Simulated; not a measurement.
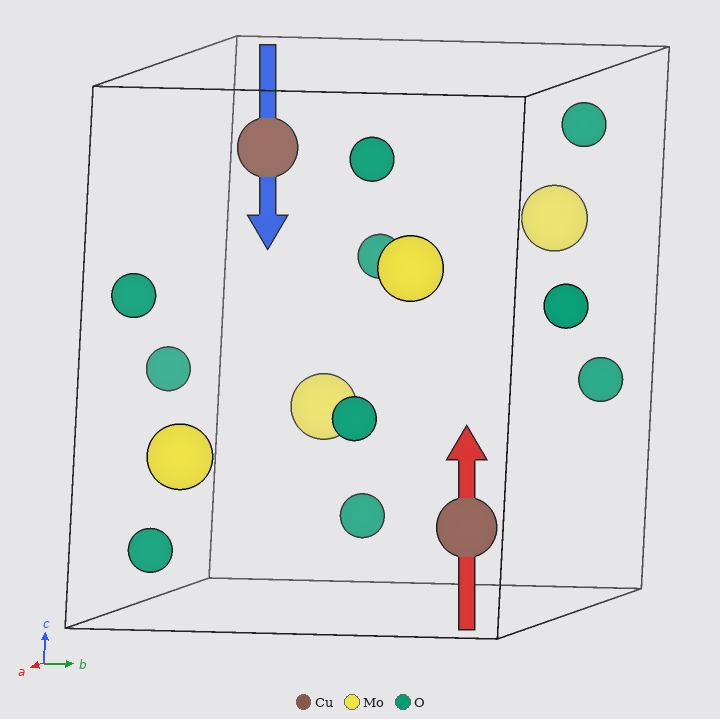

This spheres-only model is shown slightly off an axis. The lines enclose the simulation cell; boundary atoms appear with their images. Arrows are the site magnetic moments above 0.25 μB (those induced on non-metal atoms are left out); longer means larger, and red and blue are up and down (without spin-orbit coupling the axis itself is arbitrary).

This is the lowest state found for CuMoO₄. The numbers come from DFT, PAW plane waves, PBE+U, using plane waves up to 420 eV, k-points on a 4×4×3 grid, Fermi-Dirac smearing of 0.1 eV, U_eff = 1.12 eV on Cu d, collinear spins.

> Describe the spin arrangement.

Antiferromagnetic (within this cell). Site moments: 1 Cu +0.6 μB and 1 Cu −0.6 μB. The net spin moment of the whole cell is 0.0 μB.

Note that this is a structure as deposited in the Crystallography Open Database, scaled to 96.2 % of the listed volume, and that it hasn't been relaxed. It was run through an electronic-structure code as a DFT input.

At this level of theory the cell isn't at rest (compressed, at 16 GPa and force components up to 1.1 eV/Å), so its distances can differ from those at equilibrium, the more so the softer the solid, and its magnetic state may change on relaxation.

The run behind this (12 atoms in its input) took 88 s on 2 threads (processor not recorded). The program was a development build.
